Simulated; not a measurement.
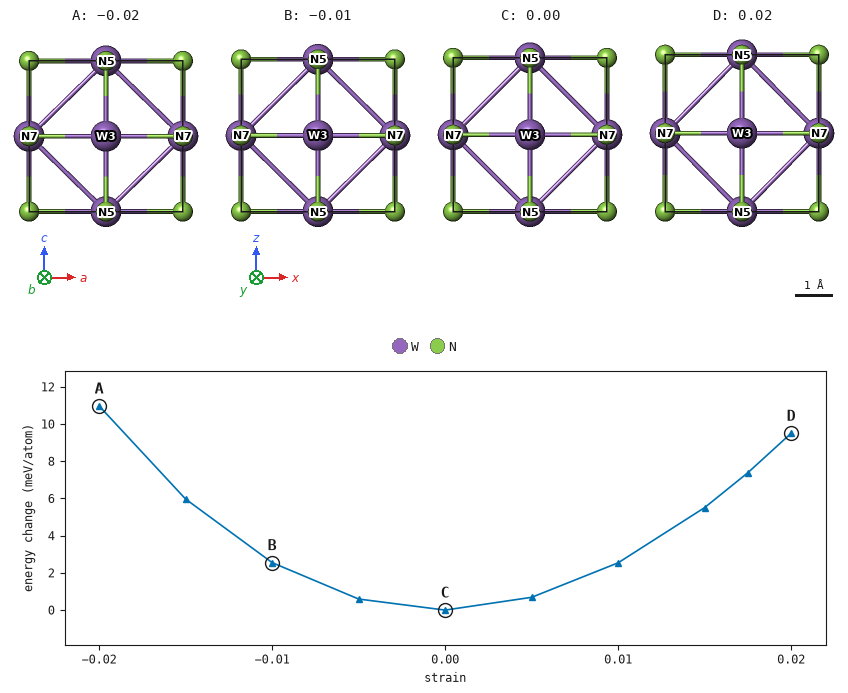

A crystal of W$_{3}$N$_{4}$ (Pm-3m): the cell is strained along z alone, with the atoms kept at their fractional coordinates. x, y and z are the Cartesian axes of the input. The lettered frames are marked on the plot. Style: ball-and-stick. Shown: the cell of the calculation, along the b axis.

All numbers below come from DFT PBEsol, scalar-relativistic, plane waves, PAW. Set-up: plane-wave cutoff 420 eV; k-point mesh 10 × 10 × 10; occupations gaussian; smearing width 0.15 eV; no spin polarisation. Energies (free energies at the smearing named) are counted from the relaxed crystal.

Read off the main features of the energy profile.

Of the computed points the lowest is at the strain 0.00, 0.0 meV/atom. At the ends of the scan the energy is 11.0 meV/atom (−0.02) and 9.5 meV/atom (0.02). The curvature at zero strain, (1/V) d²E/dε², is about 780 GPa; it is C₃₃ with clamped ions. The distortion takes the space group from Pm-3m to P4/mmm. At the strain −0.02 the cell of the drawing goes c 4.180 → 4.096 Å.

Cost: 10 of the runs behind this (PBEsol single point; inputs of 7 atoms) needed 3.6 to 13 s of wall time each (median 10 s), on 2 threads of Intel Xeon at 2.7 GHz. The hosts were shared, and the program was a development build.
